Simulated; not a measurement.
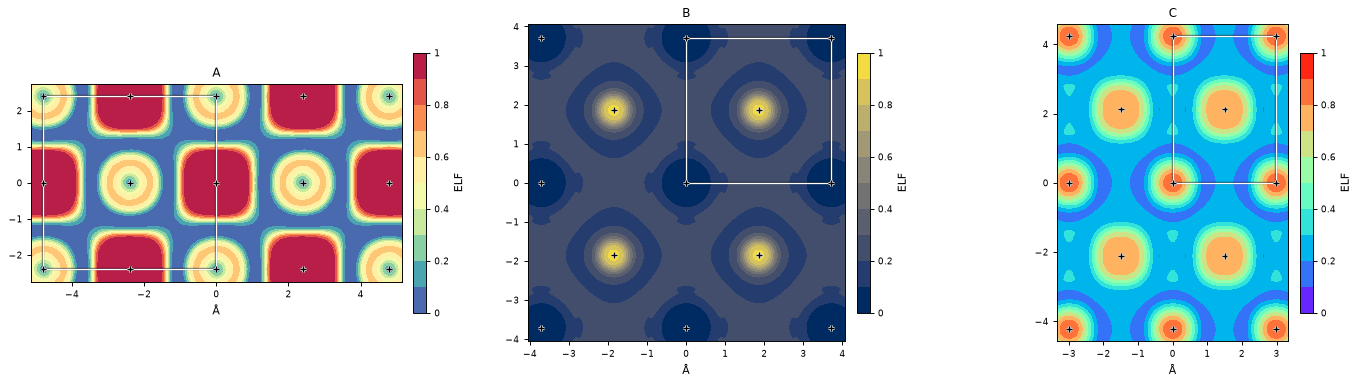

The ELF of 3 systems, each on a plane through atoms (crosses mark nuclei in the plane).

Theory: DFT PBEsol, scalar-relativistic, plane waves, PAW.

System 1: FeRh, the (011̄) plane of the conventional cell. Space group Pm-3m; computed pressure about −6 GPa in this cell; spin-polarised.

System 2: ZnCu, the (110) plane of the conventional cell. Space group P4/mmm; computed pressure about −5 GPa in this cell; computed without spin polarisation.

System 3: NaH, the (001) plane of the conventional cell. Space group Fm-3m.

```
Na H
1.0
     4.79138    0.00000    0.00000
     0.00000    4.79138    0.00000
     0.00000    0.00000    4.79138
Na H
4 4
Direct
  0.00000 0.00000 0.00000
  0.50000 0.50000 0.00000
  0.50000 0.00000 0.50000
  0.00000 0.50000 0.50000
  0.50000 0.00000 0.00000
  0.00000 0.50000 0.00000
  0.00000 0.00000 0.50000
  0.50000 0.50000 0.50000
```

Which map belongs to which system?

Panel A is system 3, NaH: the plane holds Na and H. Na–H (2.40 Å): the ELF climbs to about 1 towards the hydrogen; an ionic contact to a hydride ion. Panel B is system 2, ZnCu: the plane holds Zn and Cu. Zn–Cu (2.62 Å): the ELF is about 0.25 at the midpoint; no shared electron pair shows on this line. Panel C is system 1, FeRh: the plane holds Fe and Rh. Fe–Rh (2.59 Å): the ELF is about 0.25 at the midpoint (no shared electron pair shows on this line).

Wall time of the runs with 2 atoms in the input: PBEsol cell relaxation, 4.8 s; PBEsol single point (2 runs), 34 to 48 s each. They ran on one thread of Arm Neoverse N1. Launch command: `dft run input.yaml --threads 1 --pin off --max-ram 1228MiB --backend cpu --events-out ev --progress --plain --runs-dir out`. This isn't a like-for-like benchmark. The hosts were shared, and the program was a development build.
